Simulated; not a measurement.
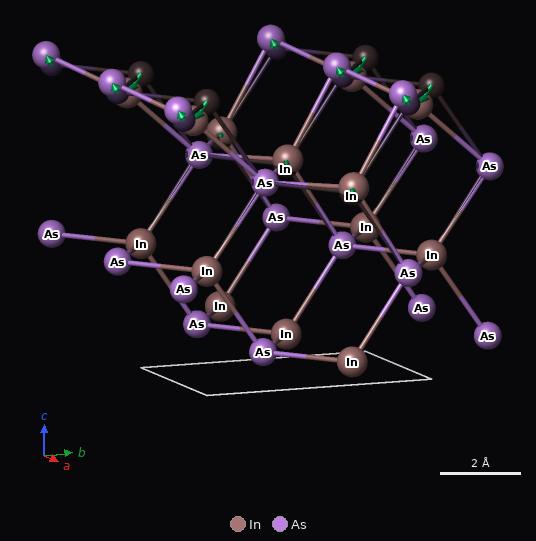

A constrained relaxation of a slab of composition InAs (cut from the F-43m phase). The starting structure is drawn faded, the final one solid; green arrows show the displacements, at their true length.

The picture is a ball-and-stick view of the cell of the calculation, outlined in the plane, without the vacuum, seen slightly off an axis.

Case: clean slab, lower half held. The slab is the (1 1 0) face of InAs. 4 atoms are held fixed.

The calculation used DFT PBEsol, scalar-relativistic, plane waves, PAW.

Input file:
```yaml
crystal:
  lattice:
    - [4.3044884345, 0.0, 0.0]
    - [0.0, 6.0874659232, 0.0]
    - [0.0, 0.0, 23.4567326518]
  atoms:
    - { symbol: In, position: [0.5, 0.5, 0.3623693089] }
    - { symbol: As, position: [0.0, 0.25, 0.3623693089] }
    - { symbol: In, position: [0.0, 0.0, 0.454123103] }
    - { symbol: As, position: [0.5, 0.75, 0.454123103] }
    - { symbol: In, position: [0.5, 0.5, 0.545876897] }
    - { symbol: As, position: [0.0, 0.25, 0.545876897] }
    - { symbol: In, position: [0.0, 0.0, 0.6376306911] }
    - { symbol: As, position: [0.5, 0.75, 0.6376306911] }
basis:
  ecutwfc: 420
kpoints:
  mp_grid: { grid: [7, 5, 1] }
hamiltonian:
  xc: pbesol
scf:
  occupations: { method: gaussian, width: 0.1 }
output:
  forces: true
  eigenvalues: true
  write_density: true
  write_potential: true
  elf: true
  volumetric_format: npy
relax:
  adjacent_minimum: "off"
  f_tol: 0.03
  max_steps: 70
  constraints: [{ sites: [0, 1, 2, 3] }]
efield:
  axis: 3
  dipole_correction: true
  ramp_width: 0.04
```

Run as
```bash
dft run input.yaml --threads 2 --pin off --max-ram 5120MiB --backend cpu --events-out ev --progress --plain --runs-dir out
```

> Atoms of which element are displaced furthest, and by how much?

Indium: up to 0.59 Å, against 0.29 Å for arsenic.

> What did the optimiser do to the structure, and how much energy did it gain?

In7 moves most: 0.59 Å at 40° to the normal (−c side). By element the largest moves are In 0.59 Å, As 0.29 Å. The cell doesn't change. Some distances before and after: As4–In5 2.636 → 2.711 Å, As6–In7 2.636 → 2.593 Å, In7–As8 2.636 → 2.609 Å, In3–As6 2.636 → 2.663 Å. Bond angles that change, for instance: In5–As8–In7 109.5° → 91.0°, In3–As6–In7 109.5° → 94.9°, As6–In7–As8 109.5° → 123.4°. Over 4 geometry steps the energy falls by 0.517 eV per cell of the calculation. Largest force component left free by the constraints: 0.99 eV/Å at the start, 0.017 eV/Å at the end.
